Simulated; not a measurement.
**Cd16Te15S (cell with a defect): density, localisation and related maps**

The calculation's input:

```
crystal:
  lattice:
    - [6.620040467, 6.620040467, 6.620040467]
    - [-6.620040467, 6.620040467, -6.620040467]
    - [-6.620040467, -6.620040467, 6.620040467]
  atoms:
    - { symbol: Cd, position: [0.0, 0.0, 0.0] }
    - { symbol: Cd, position: [0.0, 0.75, 0.25] }
    - { symbol: Cd, position: [0.25, 0.75, 0.0] }
    - { symbol: Cd, position: [0.0, 0.5, 0.5] }
    - { symbol: Cd, position: [0.25, 0.5, 0.25] }
    - { symbol: Cd, position: [0.5, 0.5, 0.0] }
    - { symbol: Cd, position: [0.0, 0.25, 0.75] }
    - { symbol: Cd, position: [0.25, 0.25, 0.5] }
    - { symbol: Cd, position: [0.5, 0.25, 0.25] }
    - { symbol: Cd, position: [0.75, 0.25, 0.0] }
    - { symbol: Cd, position: [0.25, 0.0, 0.75] }
    - { symbol: Cd, position: [0.5, 0.0, 0.5] }
    - { symbol: Cd, position: [0.75, 0.0, 0.25] }
    - { symbol: Cd, position: [0.5, 0.75, 0.75] }
    - { symbol: Cd, position: [0.75, 0.75, 0.5] }
    - { symbol: Cd, position: [0.75, 0.5, 0.75] }
    - { symbol: S, position: [0.25, 0.0, 0.0] }
    - { symbol: Te, position: [0.25, 0.75, 0.25] }
    - { symbol: Te, position: [0.5, 0.75, 0.0] }
    - { symbol: Te, position: [0.25, 0.5, 0.5] }
    - { symbol: Te, position: [0.5, 0.5, 0.25] }
    - { symbol: Te, position: [0.75, 0.5, 0.0] }
    - { symbol: Te, position: [0.25, 0.25, 0.75] }
    - { symbol: Te, position: [0.5, 0.25, 0.5] }
    - { symbol: Te, position: [0.75, 0.25, 0.25] }
    - { symbol: Te, position: [0.0, 0.25, 0.0] }
    - { symbol: Te, position: [0.5, 0.0, 0.75] }
    - { symbol: Te, position: [0.75, 0.0, 0.5] }
    - { symbol: Te, position: [0.0, 0.0, 0.25] }
    - { symbol: Te, position: [0.75, 0.75, 0.75] }
    - { symbol: Te, position: [0.0, 0.75, 0.5] }
    - { symbol: Te, position: [0.0, 0.5, 0.75] }
  host:
    lattice:
      - [0.0, 3.3100202335, 3.3100202335]
      - [3.3100202335, 0.0, 3.3100202335]
      - [3.3100202335, 3.3100202335, 0.0]
    atoms:
      - { symbol: Cd, position: [0.0, 0.0, 0.0] }
      - { symbol: Te, position: [0.25, 0.25, 0.25] }
basis:
  ecutwfc: 420
  xc_grid: 2
kpoints:
  mp_grid: { grid: [2, 2, 2], shift: [0.5, 0.5, 0.5] }
hamiltonian:
  xc: pbe
scf:
  occupations: { method: gaussian, width: 0.02 }
output:
  forces: true
  stress: false
  eigenvalues: true
  charged_corrections: { defect_position: [0.25, 0.0, 0.0] }
  write_density: true
  write_potential: true
  elf: true
  volumetric_format: npy
relax:
  adjacent_minimum: "off"
  f_tol: 0.03
  max_steps: 40
```

Run with:

```sh
dft run input.yaml --threads 8 --pin off --max-ram 16384MiB --backend cpu --events-out ev --progress --plain --runs-dir out
```

The fields are those of the run's last geometry, not of the input's.

The calculation used DFT PBE, scalar-relativistic, plane waves, PAW.

In a PAW calculation such maps are meaningful between the atoms, not at the nuclei.

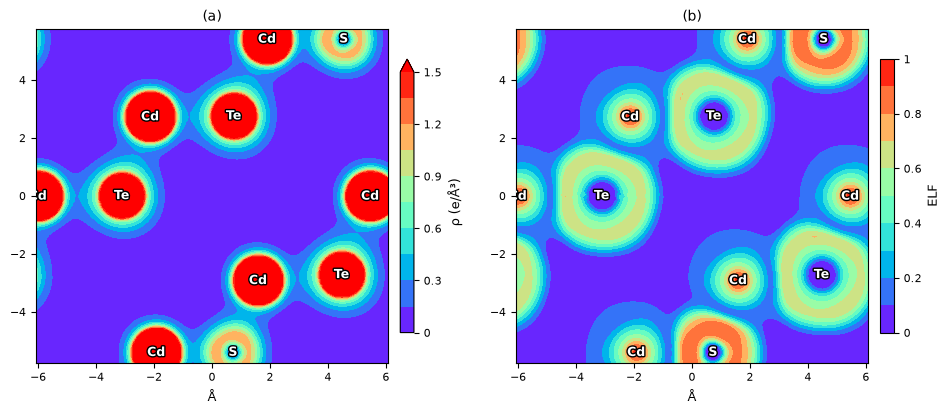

Figure 1. (a) valence pseudo-density; (b) electron localisation function on the (011̄) plane of the calculation cell.

Describe what can be read from this map.

Answer. The section cuts through Cd, S and Te sites. Cd–S (2.63 Å): ρ at the midpoint is about 0.35 e/Å³; the ELF peaks at about 0.90 in the valence shell of S, 0.8 Å from its nucleus, and drops to about 0.15 between the two atoms. Cd–Te (2.89 Å): the density is about 0.31 e/Å³ at the midpoint; the ELF peaks at about 0.70 in the valence shell of Te, 1.2 Å from its nucleus, and drops to about 0.15 between the two atoms. Between the atoms the lowest density in this plane is 0.005 e/Å³. The features right at Cd lie inside the PAW spheres, where the map follows smoothed inner orbitals and isn't to be read closely.

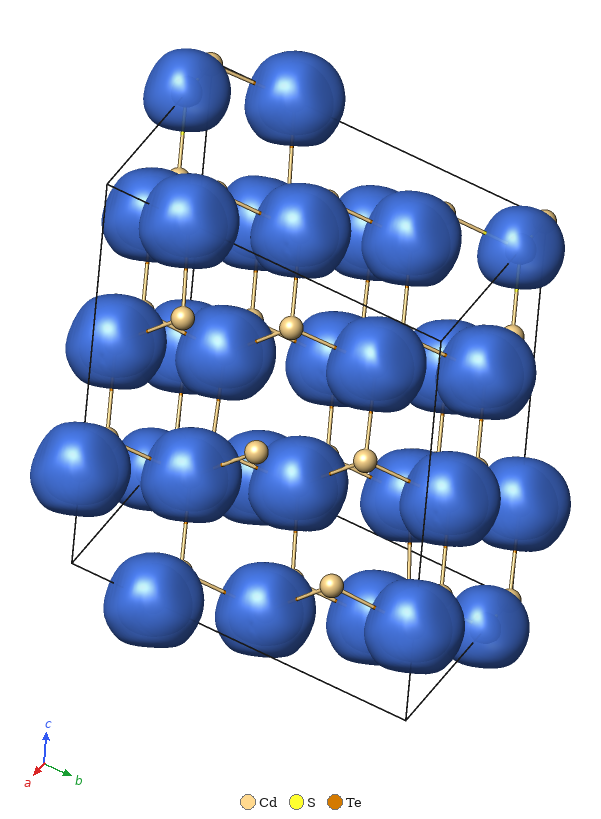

Figure 2. Isosurface of the electron localisation function at 0.6 (blue), seen slightly off an axis. Core shells and regions of very low density are left out. Sticks mark near contacts.

What do the ELF domains correspond to?

Answer. At this value the surface marks out one region wrapped around S (its valence shell) and 15 regions wrapped around Te (the valence shell of each), counted in one cell of 32 atoms. Any copies at cell faces, edges or corners count once. Along the contacts the grid gives the following. Cd–Te (2.87 Å): the ELF is about 0.50 at the midpoint and 0.15 at its lowest between the atoms.

Does the calculation make it a metal, or give it a gap?

Answer. It is gapped, with a Kohn–Sham gap of 2.0 eV on the k-point mesh, an upper bound to the gap of this method.

The PBE relaxation behind this (32 atoms in its input) took 97 s of wall time on 8 threads of Arm Neoverse V1, with a peak memory of 3.8 GiB. The machine was shared, and the program was a development build.
